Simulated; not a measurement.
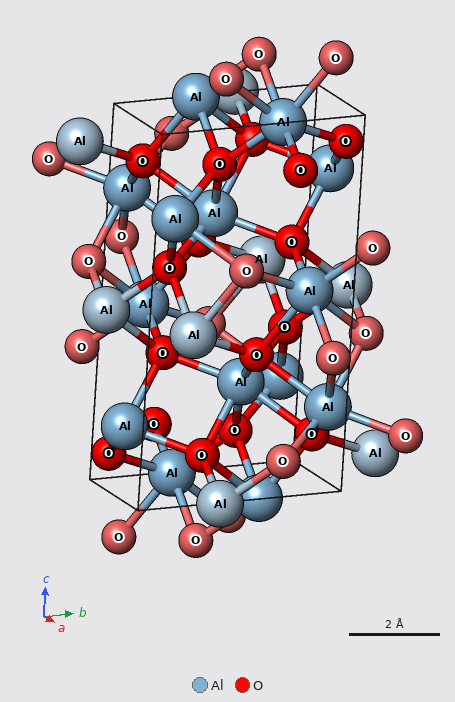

*The structure as given in the input (ball-and-stick view of the cell of the calculation, seen slightly off an axis; neighbours outside the cell are drawn fainter). An atom can appear more than once, as a periodic image.*

Near neighbours in the periodic cell (some may lie outside the picture): Al has 6 O at 1.87 to 1.99 Å; O has 4 Al at 1.87 to 1.99 Å.

## Al₂O₃: single-point calculation

- system: Al₂O₃ (R-3c, 20 atoms in the cell)
- method: DFT, PBE, plane waves, PAW, no spin polarisation

The structure derives from a Materials Project entry.

Log:
```
Warning: crystal.symmetry: narrowed to the stabiliser of the k-point mesh — unitary ops 24 → 8; excluded 16 operations that carry a point of the 3×3×3 mesh (shift [0.5, 0.5, 0.5]) off the mesh (the run samples exactly the mesh kpoints.mp_grid names, as under crystal.symmetry.detect: false, and its converged state has the mesh's symmetry, not the crystal's; ε∞, the Born charges and the force constants of a linear response (`dielectric:` by the response, `phonons.method: dfpt`) are averaged over those of the crystal's operations that the state keeps within a tolerance, where `mesh_tensors`, `unaveraged_element` or `gamma_mean_max_change_ev_ang2` stands beside them; a row that `dielectric.field_direction` solves alone is averaged likewise, with nothing beside; a Γ-centred mesh of equal divisions is mapped onto itself by every operation and keeps the whole group, as does a half-shifted one under kpoints.further_shifts: images)
Engine: dft, aarch64-unknown-linux-gnu
Pseudopotentials: kind: paw
Pseudopotential: Al, paw, valence charge 3, recommended cutoff 420 eV (normal), Al.paw
Pseudopotential: O, paw, valence charge 6, recommended cutoff 420 eV (normal), O.paw
Functional definition: PBE
  parameter kappa = 0.804
  parameter beta = 0.06672455060314922
  exchange = pbe_x(kappa = kappa, mu = beta*pi^2/3)
  correlation = pbe_c(beta = beta)
Crystal: 20 atoms, lattice volume = 175.213 Å³
Basis set: ecut = 420 eV, 3407 PW (Γ), exchange–correlation on 72×72×128 points (8 copies of the dense FFT grid, shifted against one another)
Bands: 68, of which v1, the nominal top of the filled ones, is band 48 counted from 1 (47 counted from 0)
Symmetry: 8 space group operations
k-points: 10 of 27
Non-local potential: Al, projectors of the file, l = 0: 2, l = 1: 2, l = 2: 1
Non-local potential: O, projectors of the file, l = 0: 2, l = 1: 2, l = 2: 1
PAW form: soft (Blöchl's): semilocal exchange-correlation on the pseudo side does not see the compensation charge
PAW one-centre angular grid: Al, 110 points (default); XC on 64 Gauss nodes
PAW one-centre angular grid: O, 110 points (default); XC on 64 Gauss nodes
Initial density: superposition of atomic densities (neutral atoms: chi_scale 0, normalization atom), corrected by the library's trained network
Initial wavefunctions: pseudopotential atomic-orbital guess
Functional: x = pbe(κ = 0.804, μ = 0.2195149727645171), c = pbe(β = 0.06672455060314922)
SCF iter   1: F=—  HF=-11139.215570 eV  |F-HF|=—  |Δ(HF+E_count)|=         —  Δρ=1.65e-3  dr2=2.33e-3  ethr=1.77e-3  ⟨swp⟩=7.5  Hψ=3320  notcnv=0  defer=33
preconditioner: auto → Resta (q_TF=auto, 2.468 Å⁻¹)  ε∞=3.5  [insulator: Δε(μ)=6.474 eV  Ē_g=17.228 eV  σ=0.020 eV  W_gap=1.00  n_scr=42 (ndim 8)  ℏωp=27.5 eV  f_vac=0.000  D(μ)=0.00/eV (n_scr^D=0)  ε∞_Penn≈3.5]
SCF iter   2: F=—  HF=-11139.218298 eV  |F-HF|=—  |Δ(HF+E_count)|=   2.73e-3  Δρ=8.77e-4  dr2=6.39e-4  ethr=2.42e-6  ⟨swp⟩=2.2  Hψ=1341  notcnv=0  defer=124
SCF iter   3: F=—  HF=-11139.219533 eV  |F-HF|=—  |Δ(HF+E_count)|=   1.24e-3  Δρ=1.51e-4  dr2=2.24e-5  ethr=6.66e-7  ⟨swp⟩=2.0  Hψ=978  notcnv=0  defer=15
automatic band count: iteration 3 solves 57 bands in place of 68: the levels show a gap, and the empty bands left out lie too high to hold charge; the band table lists the bands solved (type scf.n_extra_bands for more)
SCF iter   4: F=—  HF=-11139.219283 eV  |F-HF|=—  |Δ(HF+E_count)|=   2.50e-4  Δρ=5.19e-5  dr2=2.82e-6  ethr=2.33e-8  ⟨swp⟩=2.0  Hψ=991  notcnv=0  defer=15
SCF iter   5: F=—  HF=-11139.219285 eV  |F-HF|=—  |Δ(HF+E_count)|=   1.29e-6  Δρ=2.92e-5  dr2=1.02e-6  ethr=2.94e-9  ⟨swp⟩=2.1  Hψ=1022  notcnv=0  defer=15
SCF iter   6: F=-11139.219284 eV  HF=-11139.219284 eV  |F-HF|=6.02e-9  |Δ(HF+E_count)|=   1.12e-7  Δρ=4.89e-6  dr2=1.77e-8  ethr=1.04e-10  ⟨swp⟩=7.5  Hψ=2781  notcnv=0
SCF 1 converged in 6 iterations: F = -11139.219284 eV  dr2 = 1.77e-8
  greatest PAW one-centre occupation: 0.858 electrons in one spin orbital (limit 2), on the O atom at site 19 (counted from 0), in its partial waves of l = 0
SCF converged after 6 iterations
Free energy (F): -11139.219284 eV
Harris-Foulkes:  -11139.219284 eV  (|F-HF|=6.02e-9)
Internal energy: -11139.219284 eV  (E = F + TS)
E sigma→0 (E₀):  -11139.219284 eV
Fermi energy:    10.566773 eV
--- Per-component energies (eV) ---
  E_band       = 105.841864
  E_kinetic    = 2356.656811
  E_local      = -4017.038971  (includes V_loc(G=0)·N_el)
  E_nonlocal   = 646.790314
  E_hartree    = 1487.661195
  E_xc         = -1224.583150
  E_vxc        = -1390.778282  (∫ρ·V_xc dr)
  E_paw        = -5641.960201  (= ΣΔE_a)
  E_vpaw       = -465.144153  (= ΣTr[D̂ρ^β])
  E_aug_tail   = 0.030286  (compensation charges beyond the density's cutoff)
  E_ewald      = -4746.775568
  E_smearing   = -0.000000  (= −TS)
  E_closure    = 0.000000  (closes the sum)
  Σ components = -11139.219284   (vs F -11139.219284, Δ=0.00e0)
--- Forces (eV/Å), atoms counted from 1 ---
  atom   1  Al    -0.00005043    -0.00014460    -0.00424234
  atom   2  Al    -0.00005043    -0.00014460    -0.00424234
  atom   3  Al    -0.00010002    -0.00011597     0.00424234
  atom   4  Al    -0.00010002    -0.00011597     0.00424234
  atom   5  Al     0.00010002     0.00011597    -0.00424234
  atom   6  Al     0.00010002     0.00011597    -0.00424234
  atom   7  Al     0.00005043     0.00014460     0.00424234
  atom   8  Al     0.00005043     0.00014460     0.00424234
  atom   9  O     -0.00209781    -0.00027834     0.00023955
  atom  10  O     -0.00209781    -0.00027834     0.00023955
  atom  11  O     -0.00094695    -0.00164017     0.00000000
  atom  12  O     -0.00094695    -0.00164017     0.00000000
  atom  13  O      0.00094695     0.00164017    -0.00000000
  atom  14  O      0.00094695     0.00164017    -0.00000000
  atom  15  O      0.00080785    -0.00195592    -0.00023955
  atom  16  O      0.00080785    -0.00195592    -0.00023955
  atom  17  O     -0.00080785     0.00195592     0.00023955
  atom  18  O     -0.00080785     0.00195592     0.00023955
  atom  19  O      0.00209781     0.00027834    -0.00023955
  atom  20  O      0.00209781     0.00027834    -0.00023955
  max |Σ_I F_I| component: 1.73e-18 eV/Å
--- Stress (GPa, compression-positive) ---
        0.021850      -0.003963      -0.000029
       -0.003963       0.017274       0.000017
       -0.000018       0.000010      -0.003579
  P = ⅓ Tr σ = 0.0118 GPa (0.118 kbar)
--- Band table (eV; the first three rows and the last of 10) ---
  k-point 0: bands = ["-11.5054", "-10.6731", "-10.4995", "-9.4553", "-9.3303", "-9.2312", "-9.2126", "-9.2036", "-8.9280", "-8.9177", "-8.8809", "-8.8764", "0.7538", "1.3301", "1.7239", "1.8611", "1.8834", "2.5762", "2.5775", "2.6587", "2.6988", "3.0305", "3.2056", "3.5985", "3.7599", "3.8996", "4.0421", "4.6910", "4.7565", "4.7907", "4.9974", "5.1234", "5.6317", "5.6801", "5.8112", "5.8316", "6.0114", "6.0179", "6.1367", "6.5834", "6.6960", "6.7261", "6.7316", "6.8999", "6.9510", "7.0242", "7.3103", "7.3255", "13.8080", "15.9699", "16.2417", "16.7753", "17.2982", "17.9607", "18.1969", "18.2488", "18.6078"]
  k-point 1: bands = ["-11.3560", "-11.1380", "-9.9618", "-9.6410", "-9.3678", "-9.2891", "-9.1382", "-9.1010", "-9.0564", "-9.0166", "-8.8295", "-8.8264", "1.1814", "1.4035", "1.6451", "1.7128", "1.7388", "2.0073", "2.5177", "2.7660", "2.7938", "2.9029", "3.2868", "3.6390", "3.8299", "3.8972", "4.3210", "4.8292", "4.9055", "4.9085", "4.9665", "4.9863", "5.5550", "5.5755", "5.5942", "5.9983", "6.0823", "6.1124", "6.1455", "6.5321", "6.5802", "6.6697", "6.7483", "6.8747", "7.0772", "7.1166", "7.1181", "7.2696", "14.3549", "14.9906", "16.7193", "16.7922", "17.4960", "17.8765", "17.8799", "18.1985", "18.6183"]
  k-point 2: bands = ["-11.4295", "-11.0017", "-10.1227", "-9.5797", "-9.2933", "-9.2881", "-9.2059", "-9.1312", "-9.0159", "-8.9769", "-8.8386", "-8.8353", "0.9582", "1.4344", "1.5849", "1.7590", "1.9740", "2.0652", "2.5968", "2.6059", "2.8653", "2.9724", "3.3712", "3.5775", "3.6554", "3.9477", "4.3840", "4.7139", "4.7261", "4.7905", "5.1356", "5.1848", "5.2802", "5.6656", "5.6683", "5.8597", "6.0415", "6.1511", "6.3143", "6.4270", "6.5501", "6.7669", "6.8700", "6.9018", "6.9282", "7.0727", "7.2415", "7.2625", "14.0956", "15.3319", "16.6180", "16.7863", "17.5021", "17.9270", "18.1018", "18.3539", "18.4892"]
  k-point 9: bands = ["-10.6311", "-10.6311", "-10.1175", "-10.1175", "-9.5359", "-9.5359", "-9.3975", "-9.3975", "-9.0241", "-9.0241", "-8.8950", "-8.8950", "1.0974", "1.0974", "1.8736", "1.8736", "2.0276", "2.0276", "2.5826", "2.5826", "3.3922", "3.3922", "3.5901", "3.5901", "3.9884", "3.9884", "4.9413", "4.9413", "5.1164", "5.1164", "5.1950", "5.1950", "5.3163", "5.3163", "5.8131", "5.8131", "6.0402", "6.0402", "6.2539", "6.2539", "6.2647", "6.2647", "6.6648", "6.6648", "6.9570", "6.9570", "6.9999", "6.9999", "16.4075", "16.4075", "16.5071", "16.5071", "16.9485", "16.9485", "17.3597", "17.3597", "18.0272"]
```

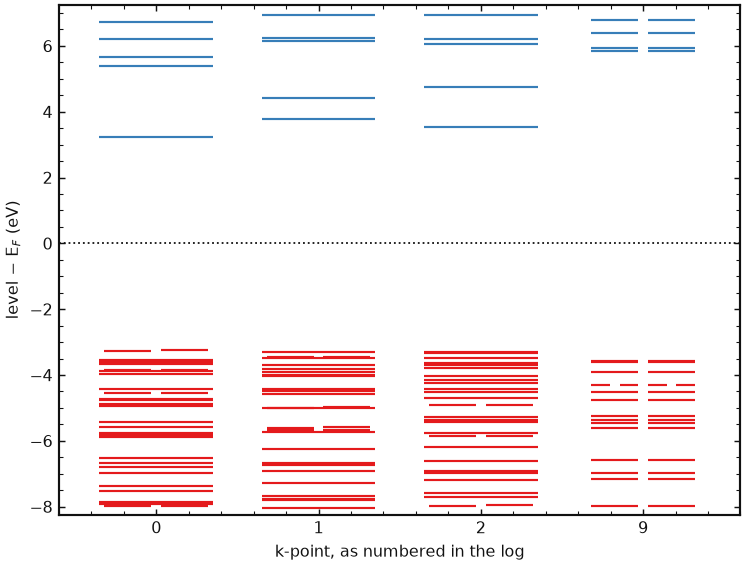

*Kohn–Sham levels near the Fermi level (dotted) at the few k-points that the log prints; levels within 0.02 eV of each other stand side by side.*

Among these points the highest filled and lowest empty levels are 6.48 eV apart, which is the gap on the mesh.

The run was set up as follows.

The input:
```yaml
crystal:
  lattice:
    - [2.4042988847, -4.1643678249, 0.0]
    - [4.8085977694, 0.0, 0.0]
    - [2.4042988847, -1.3881226083, 8.7498239038]
  atoms:
    - { symbol: Al, position: [0.926062552, 0.926062552, 0.2218123439] }
    - { symbol: Al, position: [0.426062552, 0.426062552, 0.7218123439] }
    - { symbol: Al, position: [0.823937448, 0.823937448, 0.5281876561] }
    - { symbol: Al, position: [0.323937448, 0.323937448, 0.0281876561] }
    - { symbol: Al, position: [0.676062552, 0.676062552, 0.9718123439] }
    - { symbol: Al, position: [0.176062552, 0.176062552, 0.4718123439] }
    - { symbol: Al, position: [0.573937448, 0.573937448, 0.2781876561] }
    - { symbol: Al, position: [0.073937448, 0.073937448, 0.7781876561] }
    - { symbol: O, position: [0.375, 0.0688371695, 0.875] }
    - { symbol: O, position: [0.875, 0.5688371695, 0.375] }
    - { symbol: O, position: [0.4311628305, 0.8188371695, 0.625] }
    - { symbol: O, position: [0.9311628305, 0.3188371695, 0.125] }
    - { symbol: O, position: [0.0688371695, 0.6811628305, 0.875] }
    - { symbol: O, position: [0.5688371695, 0.1811628305, 0.375] }
    - { symbol: O, position: [0.6811628305, 0.375, 0.875] }
    - { symbol: O, position: [0.1811628305, 0.875, 0.375] }
    - { symbol: O, position: [0.8188371695, 0.125, 0.625] }
    - { symbol: O, position: [0.3188371695, 0.625, 0.125] }
    - { symbol: O, position: [0.125, 0.4311628305, 0.625] }
    - { symbol: O, position: [0.625, 0.9311628305, 0.125] }
basis:
  ecutwfc: 420
  xc_grid: 2
kpoints:
  mp_grid: { grid: [3, 3, 3], shift: [0.5, 0.5, 0.5] }
hamiltonian:
  xc: pbe
scf:
  occupations: { method: gaussian, width: 0.02 }
output:
  forces: true
  eigenvalues: true
  stress: true
```

Run as:
```bash
dft run input.yaml --threads 8 --pin off --max-ram 16384MiB --backend cpu --events-out ev --progress --plain --runs-dir out
```

Summary:

```tsv
quantity	value
outcome	converged
space group (tolerance 0.01 Å)	R-3c (167)
electrons treated	96
free energy	−11139.2193 eV
Fermi energy	10.567 eV
gap on the k-point mesh	6.48 eV
pressure	0.01 GPa
largest force (length of the vector)	0.004 eV/Å
hardware	8 threads of Arm Neoverse V2, 112 GiB of memory available, shared host
wall time	1 s (CPU time 7 s)
peak memory	0.83 GiB
```

Remarks:

Settings noted for this run: kpoints.mp_grid.shift set to [0.5, 0.5, 0.5] (from [0.0, 0.0, 0.0]). Warnings of the run: the k-point mesh lowers the symmetry that the run can use.
